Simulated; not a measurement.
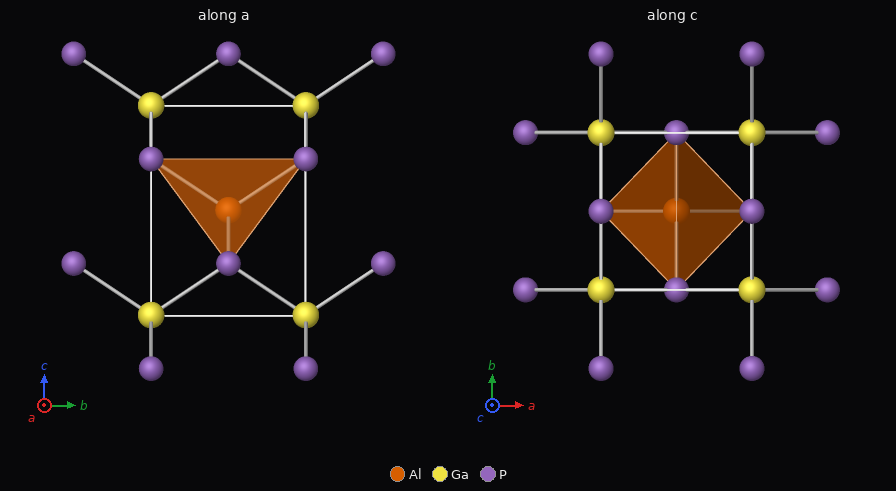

Shown here is a polyhedral view of the crystal, taken along the a axis and along the c axis. The frame is the conventional unit cell; atoms at its boundary are shown with their periodic copies. Some neighbours outside the box are added.

AlGaP$_{2}$, space group Pmm2 (No. 25), a = 3.87 Å, b = 4.03 Å, c = 5.46 Å, α = 90.00°, β = 90.00°, γ = 90.00°.

All computed values are from DFT, HSE06, plane waves, PAW. Settings: a 420 eV plane-wave basis, k-points about 0.41 Å⁻¹ apart, no spin polarisation.

Classify it as metallic or gapped, with the value.

Answer. A semiconductor at this level, with a gap of 2.04 eV, direct.

Would the cell expand or shrink if it could?

Answer. The computed pressure is -3.0 GPa (stretched: it would shrink). The stress isn't hydrostatic: its largest component is 6.0 GPa in size.

The structure was taken from a structure listed in the Materials Project. The cell was then strained or its atoms displaced on purpose. It went into a calculation with the program.

Cost: the HSE06 single point behind this (4 atoms in its input) took 84 s (wall time) on 4 threads of Arm Neoverse N1, with a peak memory of 1.7 GiB. The host was shared, so the time is rough. The program was a development build.
